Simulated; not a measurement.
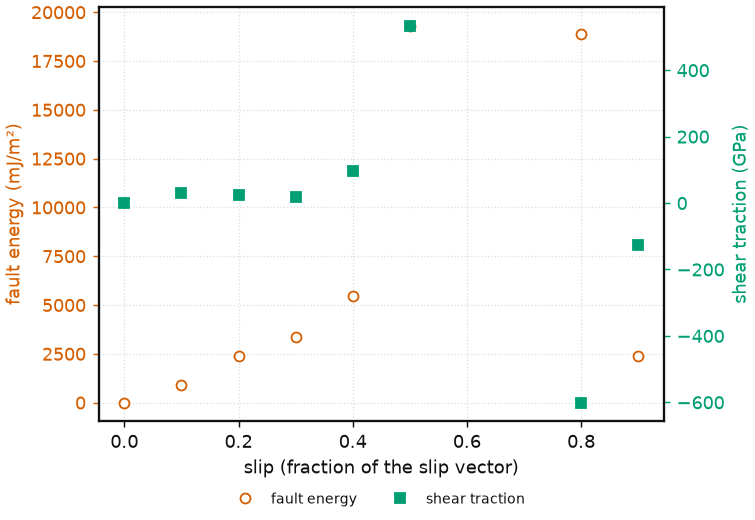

The plot gives the computed fault energy and shear traction against slip for Ga₂O₃, space group R-3c (No. 167).

Structure:
```xyz
20
Lattice="-4.9846 0.0000 0.0000 -2.4923 -4.3168 0.0000 -2.4923 -1.4389 8.9613" Properties=species:S:1:pos:R:3 pbc="T T T"
Ga   -4.7876   -2.7641    8.5496
Ga   -7.2799   -4.2030    4.0689
Ga   -4.7876   -2.7641    5.7160
Ga   -7.2799   -4.2030    1.2353
Ga   -2.2953   -1.3252    3.4756
Ga   -7.2799   -4.2030    7.9563
Ga   -2.2953   -1.3252    6.3093
Ga   -4.7876   -2.7641    1.8286
O    -5.7664   -4.2030    2.6521
O    -3.2741   -2.7641    7.1328
O    -3.0520   -2.8924    2.6521
O    -5.5443   -1.4534    7.1328
O    -5.5443   -1.1969    2.6521
O    -5.5443   -4.0748    7.1328
O    -6.3010   -2.7641    0.4118
O    -3.8087   -1.3252    4.8924
O    -4.0309   -4.0748    0.4118
O    -6.5232   -2.6359    4.8924
O    -4.0309   -1.4534    0.4118
O    -4.0309   -4.3313    4.8924
```

How it was computed, with an electronic-structure code: rigid slide of a crystal across a plane by tilting cell vector c, one fault a cell, unrelaxed, by plane-wave density functional theory with PAW datasets, free energies less that of the undisturbed cell; scalar-relativistic. Level: r2SCAN, no spin polarisation.

wave cutoff 500 eV; k mesh 5×5×3; occupations Gaussian; smearing width 0.05 eV; k shift (0, 0, 0) (mesh steps); start relaxed; height of the cut 0 (fraction of cell vector c); slip vector (1, 0) (multiples of cell vectors a and b).

### How high is the barrier to slip, and is there a metastable fault?

The highest fault energy among the points, a lower bound to the barrier to rigid slip along this vector, is 19300 mJ/m² at slip 0.5; no local minimum, hence no metastable fault, shows among the points.

### How does the shear traction vary with slip?

It goes from 0 GPa at slip 0.0 to −126 GPa at 0.9, not monotonically, with a high of 534 GPa at 0.5 and a low of −601 GPa at 0.8.

Note: atoms far too close at some points of the scan; odd k mesh can miss points on the zone edge.

Timing: 8 of the runs behind this (r2SCAN single point; inputs of 20 atoms) needed 13 to 36 s of wall time each (median 30 s), on 2 threads of AMD EPYC 9R45 (Zen 5). Launch command: `dft run input.yaml --threads 2 --pin off --max-ram 5120MiB --backend cpu --events-out ev --progress --plain --runs-dir out`. The hosts were shared with other jobs. The program was a development build.
